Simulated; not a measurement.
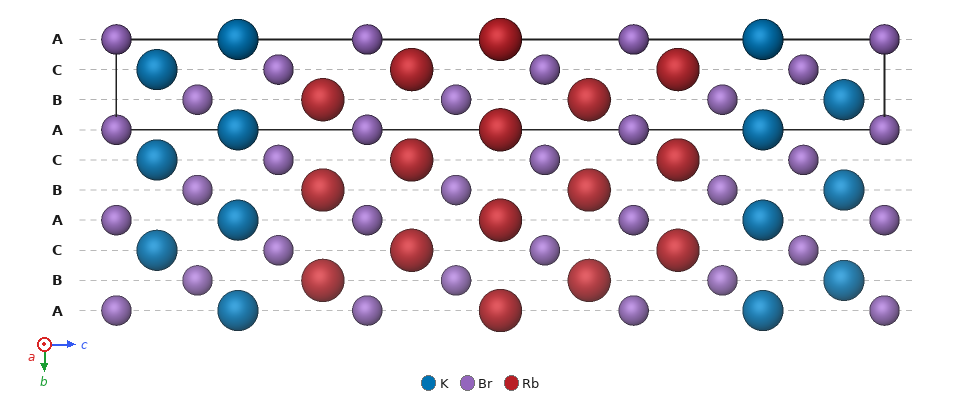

Projection along an edge of the hexagonal mesh, stacking direction c to the right. The dashed lines mark the three columns A (0, 0), B (1/3, 2/3) and C (2/3, 1/3). The sequence starts with the first layer at or above the cell's origin.

K₄Rb₅Br₉. Coordinates: the geometry relaxed with DFT PBE, scalar-relativistic, plane waves, PAW.

> List the layers of one repeat.

Br(A) – K(C) – Br(B) – K(A) – Br(C) – Rb(B) – Br(A) – Rb(C) – Br(B) – Rb(A) – Br(C) – Rb(B) – Br(A) – Rb(C) – Br(B) – K(A) – Br(C) – K(B) (18 layers in 35.79 Å).

> How are the Br layers alone stacked?

Br layers alone: ABCABCABC, the cubic close-packed type.

> Which positions between or in the Br layers do the other atoms fill?

K: four octahedral sites; Rb: five octahedral sites in each hexagonal cell.

Heights of the layers:

```
layer  atoms (column)  height (Å)  to next (Å)
    1           Br(A)        0.00         1.89
    2            K(C)        1.89         1.89
    3           Br(B)        3.78         1.89
    4            K(A)        5.66         1.89
    5           Br(C)        7.55         2.07
    6           Rb(B)        9.62         2.07
    7           Br(A)       11.69         2.07
    8           Rb(C)       13.76         2.07
    9           Br(B)       15.82         2.07
   10           Rb(A)       17.89         2.07
   11           Br(C)       19.96         2.07
   12           Rb(B)       22.03         2.07
   13           Br(A)       24.10         2.07
   14           Rb(C)       26.17         2.07
   15           Br(B)       28.24         1.89
   16            K(A)       30.12         1.89
   17           Br(C)       32.01         1.89
   18            K(B)       33.90         1.89
```

The PBE cell relaxation behind this (18 atoms in its input) took 2.7 min of wall time on 2 threads of Arm Neoverse N1, with a peak memory of 1.2 GiB. Launch command: `dft run input.yaml --threads 2 --pin off --max-ram 5120MiB --backend cpu --events-out ev --progress --plain --runs-dir out`. The host was shared with other jobs. The program was a development build.
